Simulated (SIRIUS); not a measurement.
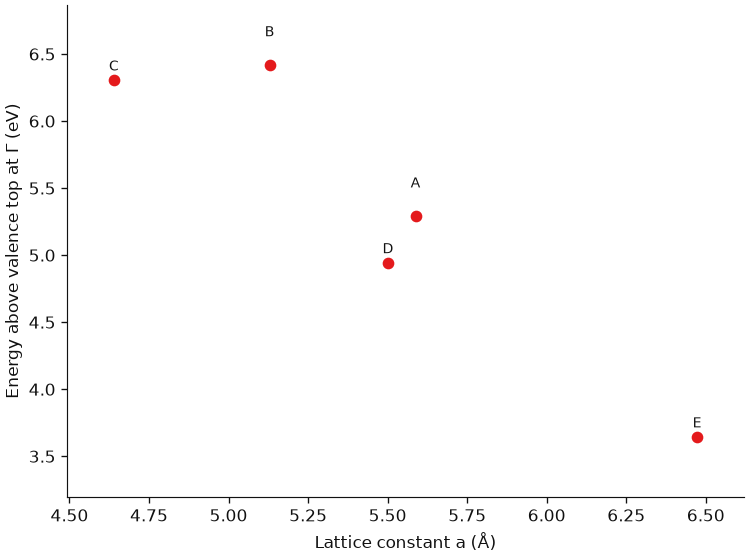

Lowest conduction level at Γ, counted from the valence-band top at Γ, for five rocksalt crystals against the lattice constant, each in its database cell. All by SIRIUS LAPW with PBE, without spin-orbit coupling, no moments; potentials: all-electron FP-LAPW; all-electron FP-LAPW (no relativity for the valence, core without relativity); all-electron FP-LAPW (ZORA valence).

Question: Which letter is which compound? They are LiBr, NaF, NaCl, LiCl and NaI.

Answer: A is NaCl; B is LiCl; C is NaF; D is LiBr; E is NaI.

Question: Does the value at Γ follow the lattice constant?

Answer: Closely: it falls by about 1.6 eV per Å (correlation −0.94). More than one element changes from compound to compound, so size isn't the only cause. The lowest value is 3.64 eV (NaI) and the highest 6.42 eV (LiCl).

| compound | a (Å) | k mesh | Γ (eV) |
| --- | --- | --- | --- |
| NaF | 4.640 | 10×10×10 | 6.30 |
| LiCl | 5.130 | 9×9×9 | 6.42 |
| LiBr | 5.501 | 8×8×8 | 4.94 |
| NaCl | 5.588 | 8×8×8 | 5.29 |
| NaI | 6.473 | 7×7×7 | 3.64 |

LDA, GGA and most meta-GGA functionals understate gaps. Spin-orbit coupling is left out, which matters for I and Br. NaCl: the cell is a database's computed one. The cells aren't all at rest for this functional, so they lie at different pressures.

Wall-clock times with 2 atoms in the input: PBE band structure (3 runs), 31 to 65 s each; PBE single point (2 runs), 39 to 63 s each. They ran on one thread of various Arm Neoverse and Intel Xeon processors. The times give a sense of scale, and aren't a controlled comparison. The hosts were shared with other jobs.
